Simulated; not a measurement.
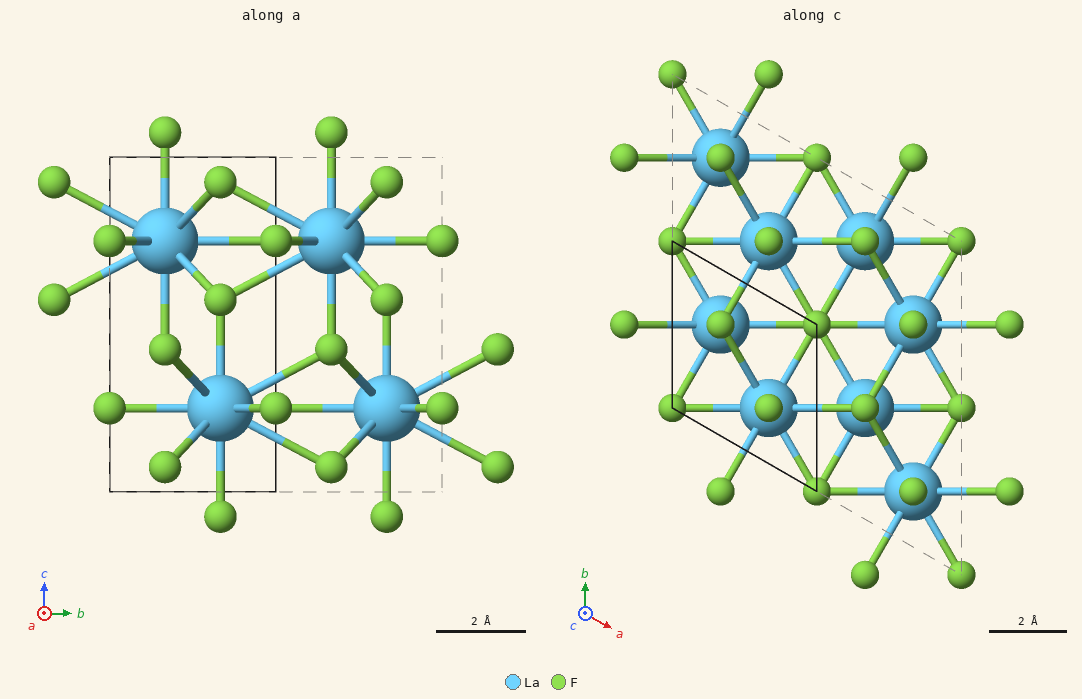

Figure: ball-and-stick view along the a axis and along the c axis. One conventional unit cell is drawn solid; the view covers 2×2×1 cells. Some atoms of the next cells are drawn as well.

LaF3, space group P6_3/mmc (No. 194), a = 4.35 Å, b = 4.35 Å, c = 7.57 Å, α = 90.00°, β = 90.00°, γ = 120.00°.

Method used: DFT PBE, scalar-relativistic, plane waves, PAW. It ran with an energy cutoff of 420 eV, 6×6×4 k-mesh, Gaussian smearing of 0.02 eV, no spin polarisation.

### How large a gap does the method give, if there is one?

An insulator at this level, with a gap of 5.36 eV on the k-mesh (the true edges may lie between mesh points, so the gap can be somewhat smaller).

The cell started as a structure based on an entry of the Crystallography Open Database. It was relaxed at fixed volume with DFT PBE, scalar-relativistic, plane waves, PAW.

At this level of theory the cell isn't at rest (stretched, at -8 GPa), so its distances can differ from those at equilibrium, the more so the softer the solid.

Time and hardware: a run of the PBE fixed-volume relaxation behind this (8 atoms in its input) needed 16 s of wall time on one thread of Intel Xeon 6975P-C (Granite Rapids), with a peak memory of 0.45 GiB. The host was shared, so the time is rough. The program was a development build.
